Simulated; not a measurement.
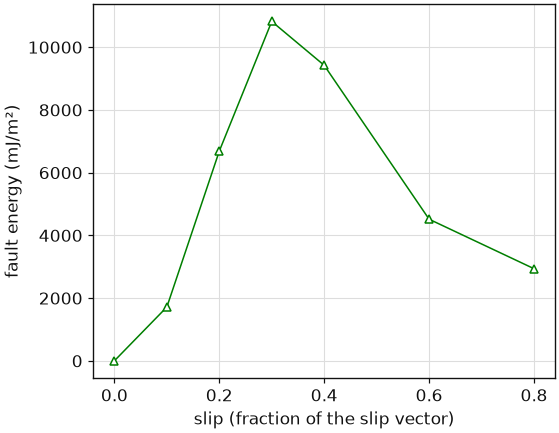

The picture above shows the fault energy against slip for HfO₂, space group P4_2/mnm (No. 136).

Starting cell:
```yaml
crystal:
  lattice:
    - [0.00000, -4.83820, 0.00000]
    - [0.00000, 0.00000, -3.22035]
    - [9.67641, 0.00000, 0.00000]
  atoms:
    - { symbol: Hf, position: [0.00000, 0.00000, 0.45125] }
    - { symbol: Hf, position: [0.00000, 0.00000, 0.95125] }
    - { symbol: Hf, position: [0.50000, 0.50000, 0.20125] }
    - { symbol: Hf, position: [0.50000, 0.50000, 0.70125] }
    - { symbol: O, position: [0.19492, 0.50000, 0.04871] }
    - { symbol: O, position: [0.19492, 0.50000, 0.54871] }
    - { symbol: O, position: [0.69492, 0.00000, 0.10379] }
    - { symbol: O, position: [0.69492, 0.00000, 0.60379] }
    - { symbol: O, position: [0.30508, 0.00000, 0.29871] }
    - { symbol: O, position: [0.30508, 0.00000, 0.79871] }
    - { symbol: O, position: [0.80508, 0.50000, 0.35379] }
    - { symbol: O, position: [0.80508, 0.50000, 0.85379] }
```

Method: rigid slide of a crystal across a plane by tilting cell vector c, one fault a cell, unrelaxed, by plane-wave density functional theory with PAW datasets, free energies less that of the undisturbed cell; scalar-relativistic. Level: r2SCAN, no spin polarisation.

wave cutoff 500 eV; k mesh 5×7×3; occupations Gaussian; smearing width 0.05 eV; k shift (0, 0, 0) (mesh steps); start relaxed; height of the cut 0 (fraction of cell vector c); slip vector (1, 0) (multiples of cell vectors a and b).

From this curve and the settings, what does the calculation give for the shear traction and gap on the k mesh at the same points?

The shear traction goes from 0 GPa at slip 0.0 to −29 GPa at 0.8, not monotonically, with a high of 117 GPa at 0.2 and a low of −71 GPa at 0.4. The gap on the k mesh stays open and runs from 4.531 eV at slip 0.0 to 4.370 eV at 0.8, with its least value, 0.498 eV, at 0.4.

```csv
slip (fraction of the slip vector),shear traction (GPa),gap on the k mesh (eV)
0.0,0,4.531
0.1,73,3.624
0.2,117,2.009
0.3,31,0.844
0.4,-71,0.498
0.6,-18,2.033
0.8,-29,4.370
```

Keep in mind: atoms far too close at some points of the scan; odd k mesh can miss points on the zone edge.

Run times: 7 of the runs behind this (r2SCAN single point; inputs of 12 atoms) took 32 s to 1.7 min of wall time each (median 65 s), on 2 threads of Arm Neoverse V1. Launch command: `dft run input.yaml --threads 2 --pin off --max-ram 5120MiB --backend cpu --events-out ev --progress --plain --runs-dir out`. The hosts were shared, so the times are rough. The program was a development build.
